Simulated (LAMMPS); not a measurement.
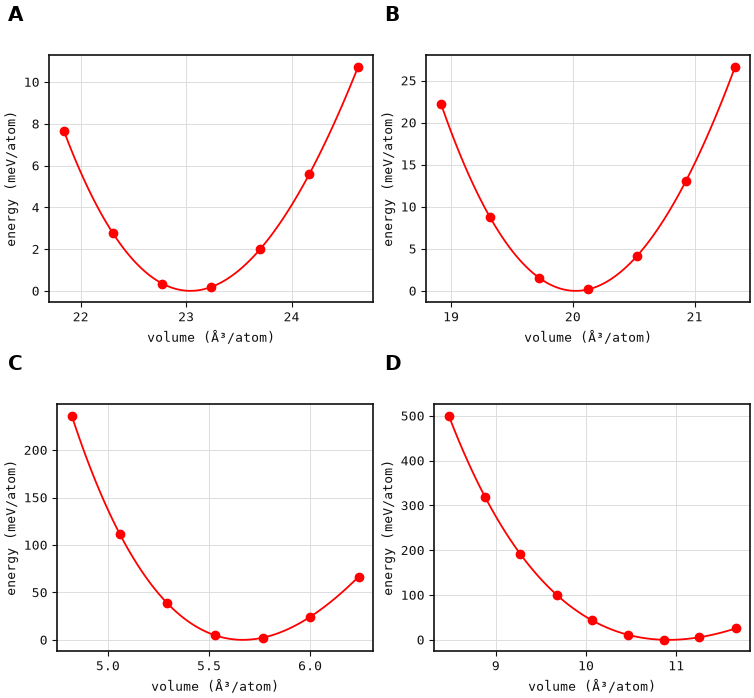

Each panel shows the energy against volume for one of these solids: C, P6_3/mmc (No. 194); Mg, P6_3/mmc (No. 194); Ni, Im-3m (No. 229); Si, P6_3/mmc (No. 194).

Calculation (LAMMPS 22 Jul 2025 update 4): interatomic potential or force field; energies at scaled volumes of the given cell, shape and fractions fixed unless a setting frees them, counted from the fit's minimum, third-order Birch-Murnaghan fit.

Which panel belongs to which solid?

A is Mg (energy from 0.18 meV/atom to 10.73 meV/atom, V0 23.04 Å³/atom, B0 35.5 GPa); B is Si (energy from 0.18 meV/atom to 26.64 meV/atom, V0 20.02 Å³/atom, B0 108 GPa); C is C (energy from 2 meV/atom to 236 meV/atom, V0 5.667 Å³/atom, B0 442 GPa); D is Ni (energy from 0 meV/atom to 500 meV/atom, V0 10.91 Å³/atom, B0 182 GPa).

For C, limits of the calculation: shape and atomic fractions are frozen while scaling, which makes layered, chain and framework solids too stiff.

For Mg, limits of the calculation: shape and atomic fractions are frozen while scaling, which makes layered, chain and framework solids too stiff.

For Si, limits of the calculation: shape and atomic fractions are frozen while scaling, which makes layered, chain and framework solids too stiff.

Timing: 4 timed runs behind this took 0.09 to 0.3 s of wall time each, on one thread of various Arm Neoverse and Intel Xeon processors. Launch command: `lmp -in in.lammps -log none -nocite`. The hosts were shared with other jobs.
